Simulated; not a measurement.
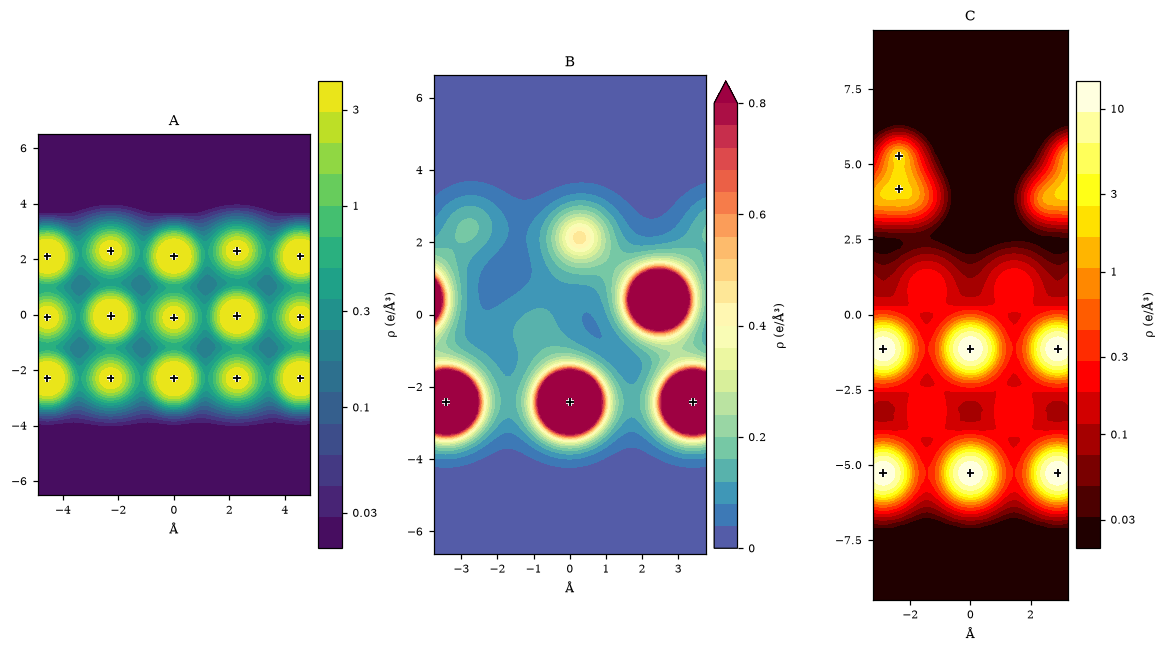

The valence pseudo-density of 3 systems, each on a plane through atoms (crosses mark nuclei in the plane).

The calculation used DFT PBE+D3(BJ), scalar-relativistic, plane waves, PAW.

System 1: Sn (slab), the (100) plane of the calculation cell, a cut from vacuum to vacuum. 

```
Sn
1.0
     6.83630    0.00000    0.00000
     0.63077    6.80714    0.00000
     0.00000    0.00000   22.60559
Sn
12
Direct
  0.25000 0.75000 0.35389
  0.25000 0.25000 0.35389
  0.75000 0.75000 0.35389
  0.75000 0.25000 0.35389
  0.51442 0.52041 0.44365
  0.33740 0.01323 0.46239
  0.98975 0.64331 0.46160
  0.79396 0.10583 0.47904
  0.55295 0.36307 0.56775
  0.59998 0.80218 0.55502
  0.11304 0.33039 0.54879
  0.11050 0.87317 0.56675
```

System 2: ZrN (slab), the (11̄0) plane of the calculation cell, a cut from vacuum to vacuum. Not relaxed (largest force component 1.3 eV/Å).

System 3: H₄Au₁₆C (slab), the (010) plane of the calculation cell, a cut from vacuum to vacuum. 

Q: Which map belongs to which system?

A: Panel A is system 2, ZrN: the plane holds Zr and N. Zr–N (2.19 Å): ρ at the midpoint is about 0.57 e/Å³. Panel B is system 1, Sn: the plane holds Sn. Panel C is system 3, H₄Au₁₆C: the plane holds Au, C and H. C–H (1.10 Å): ρ is about 1.9 e/Å³ halfway.

Wall times: PBE+D3(BJ) single point (2 runs, 12 to 24 atoms), 7.5 to 19 s each; PBE+D3(BJ) relaxation (21 atoms), 3.4 min. They ran on 4 threads of Intel Xeon 6975P-C (Granite Rapids). Launch command: `dft run input.yaml --threads 4 --pin off --max-ram 12288MiB --backend cpu --events-out ev --progress --plain --runs-dir out`. Each time covers all that its run computed. The hosts were shared with other jobs. The program was a development build.
